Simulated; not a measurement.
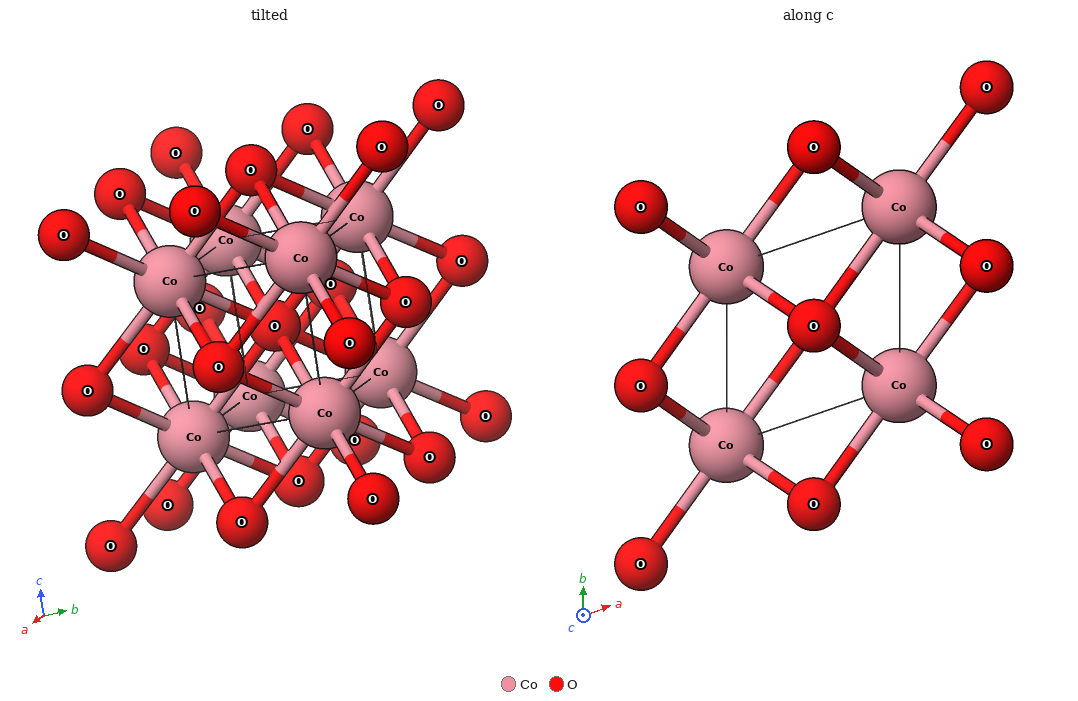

The crystal in a ball-and-stick representation, seen slightly off an axis and along the c axis. The frame is the simulation cell; atoms at its boundary are shown with their periodic copies. Some neighbours outside the box are added.

Input used:
```yaml
crystal:
  lattice:
    - [1.5366913051, 0.9295529666, 2.3068772359]
    - [-1.5046341037, 0.8816100422, 2.3039342238]
    - [-0.0254911898, -1.8064421046, 2.3035732204]
  atoms:
    - { symbol: Co, position: [-0.0031882567, -0.0002281954, -0.0040814528], spin: 2.7 }
    - { symbol: O, position: [0.5031882567, 0.5002281954, 0.5040814528], spin: 0.34 }
basis:
  ecutwfc: 420
kpoints:
  mp_grid: { grid: [12, 12, 12] }
hamiltonian:
  xc: pbe
scf:
  occupations: { method: gaussian, width: 0.15 }
output:
  forces: true
  stress: true
  eigenvalues: true
  populations: true
magnetization:
  spin_polarized: true
```
Run as:
```sh
dft run input.yaml --threads 1 --pin off --max-ram 2560MiB --backend cpu --events-out ev --progress --plain --runs-dir out
```

Setup: DFT PBE, scalar-relativistic, plane waves, PAW; plane waves up to 420 eV, the zone sampled with 12×12×12 points, Gaussian smearing of 0.15 eV, collinear spins.

How large a gap does the method give, if there is one?

No gap: in this calculation bands cross the Fermi level.

State the hydrostatic pressure.

The computed pressure is 0.3 GPa (compressed: it would expand). The stress isn't hydrostatic: its largest component is 0.9 GPa in size.

Is the solution magnetic?

Yes: the net moment is 2.9 μB and the absolute magnetisation 2.9 μB for the cell drawn.

Origin of the cell: a structure listed in the Materials Project. The cell was then strained or its atoms displaced on purpose. It was the input of a calculation with the program.

Run time: the PBE single point behind this (2 atoms in its input) took 66 s (wall time) on one thread of Intel Xeon 6975P-C (Granite Rapids), with a peak memory of 0.9 GiB. The host was shared with other jobs. The program was a development build.
